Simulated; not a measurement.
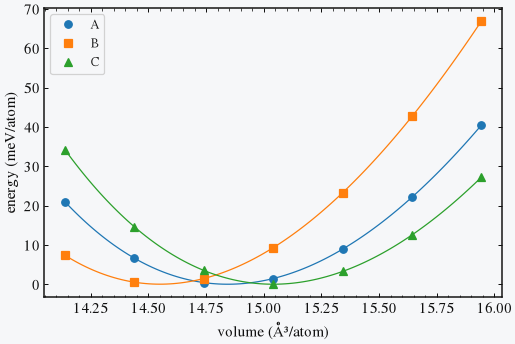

Plotted: energy against volume, with one curve for each functional, for Ge₂Mo (space group I4/mmm). The labels are replaced by letters. In alphabetical order the cases are: LDA; PBEsol; r2SCAN.

How it was computed, with an electronic-structure code: plane-wave DFT, no spin polarisation; energies at scaled volumes of the given cell, shape and fractions fixed, counted from the fit's minimum, third-order Birch-Murnaghan fit. All runs: no spin polarisation.

- k mesh: 11×11×11
- occupations: Fermi–Dirac
- smearing width: 0.05 eV
- potentials: built-in PAW

### Which letter stands for which functional?

A: PBEsol; B: LDA; C: r2SCAN.

Caveats: the atomic fractions, and in a volume scan the shape, are frozen while scaling, which makes layered, chain and framework solids too stiff.

Cost: 24 timed runs behind this (inputs of 3 atoms) took 5.2 s to 1.7 min of wall time each (median 8.6 s), on one thread of Intel Xeon at 2.3 GHz. The hosts were shared, and the program was a development build.
